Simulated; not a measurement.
```
CELL_PARAMETERS angstrom
5.95000 0.00000 0.00000
0.00000 10.30000 0.00000
-1.98307 0.00000 5.69459
ATOMIC_POSITIONS crystal
Rh 0.00000 0.16700 0.00000
Rh 0.50000 0.66700 0.00000
Rh 0.00000 0.83300 0.00000
Rh 0.50000 0.33300 0.00000
Cl 0.22600 0.00000 0.21900
Cl 0.72600 0.50000 0.21900
Cl 0.27400 0.50000 0.78100
Cl 0.77400 0.00000 0.78100
Cl 0.25000 0.17500 0.78100
Cl 0.75000 0.67500 0.78100
Cl 0.25000 0.67500 0.21900
Cl 0.75000 0.17500 0.21900
Cl 0.25000 0.32500 0.21900
Cl 0.75000 0.82500 0.21900
Cl 0.25000 0.82500 0.78100
Cl 0.75000 0.32500 0.78100
```

Space group C2/m; not relaxed (largest force 0.9 eV/Å); the calculation finds a residual pressure of about 7 GPa at this fixed cell.

All numbers below come from an electronic-structure code, DFT PBE, scalar-relativistic, plane waves, PAW.

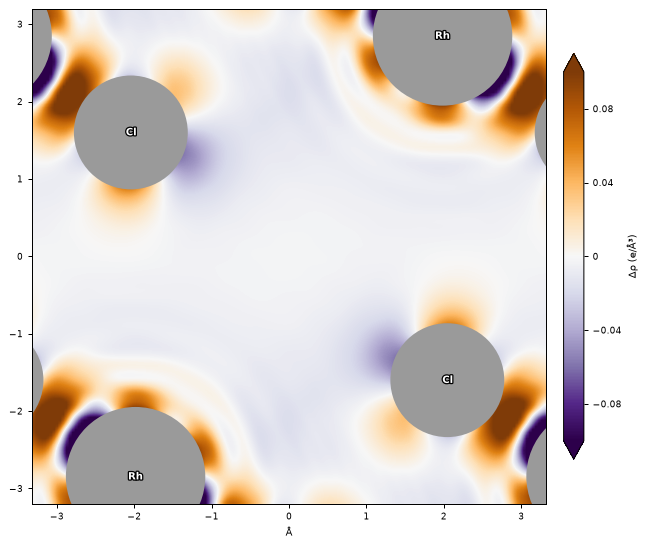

RhCl$_{3}$. Density of the crystal less the sum of free-atom densities: a map on the (010) plane of the conventional cell, with grey discs over the atomic cores. Cores are masked to 0.9 Å (Rh) and 0.7 Å (Cl).

In a PAW calculation such maps are meaningful between the atoms, not at the nuclei.

Where does charge go when the atoms form this crystal?

Answer. Cl–Rh (2.29 Å): Δρ is +0.05 e/Å³ at the midpoint, with a peak of 0.13 e/Å³ 1.0 Å from Cl: charge gathers in the bond, as in covalent bonding. Rh–Rh (3.43 Å): Δρ is −0.007 e/Å³ at the midpoint (this contact isn't in the plane drawn). Over the whole cell, outside the masked cores, the largest gain, 0.13 e/Å³, lies 1.0 Å from a chlorine nucleus and 1.3 Å from a rhodium one, and the largest loss lies at the edge of the masked core of Rh. The rearranged charge, half the integral of |Δρ|, is about 0.25 e an atom. Bader charges: Rh +0.91 and Cl −0.30 e.

Does the calculation give a gap?

Answer. It is gapped, with a Kohn–Sham gap of 1.6 eV at the computed k-points.

Run time: 93 s on 1 thread of Arm Neoverse V1 (shared host), peak memory 0.61 GiB.
